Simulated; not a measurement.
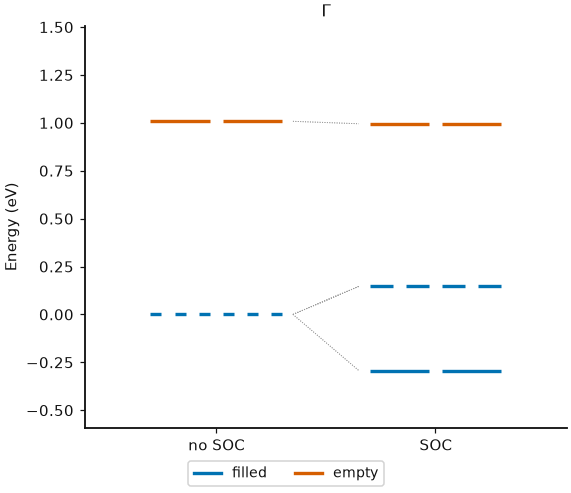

Levels at Γ, each bar one state with spin counted. Zero is the valence top without spin-orbit coupling, and the two sets are aligned on the mean of the six top valence states at Γ.

System: zincblende CuI, space group F-43m, 2 atoms in the primitive cell; cubic a = 6.063 Å. Run without spin-orbit coupling: PBEsol, all-electron LAPW, 6×6×6 k mesh, Fermi-Dirac smearing of 0.05 eV. Run with it: PBEsol, all-electron LAPW, relativistic spinors, 6×6×6 k mesh, Fermi-Dirac smearing of 0.05 eV. Neither carries moments.

How does spin-orbit coupling split the valence top at Γ?

Answer. The threefold valence top at Γ (six states with spin) splits into a fourfold level on top and a twofold one 0.44 eV below it, the split-off level.

What happens to the direct gaps?

Answer. The vertical gap goes from 1.01 to 0.85 eV at Γ. A third of the splitting is 0.15 eV, which accounts for the change at Γ: the fourfold level rises by about that much.

And the smallest gap over all k points computed?

Answer. It narrows from 1.01 eV (valence top at Γ, conduction bottom at Γ) to 0.85 eV.

LDA, GGA and most meta-GGA functionals understate gaps.

Wall times with 2 atoms in the input: PBEsol band structure with spin-orbit coupling, 2 min on one thread of Intel Xeon at 2.7 GHz; PBEsol elastic-constant run, 3.1 min on one thread of Intel Xeon Platinum 8375C (Ice Lake). This isn't a like-for-like benchmark. The hosts were shared, so the times are rough. The program was a development build.
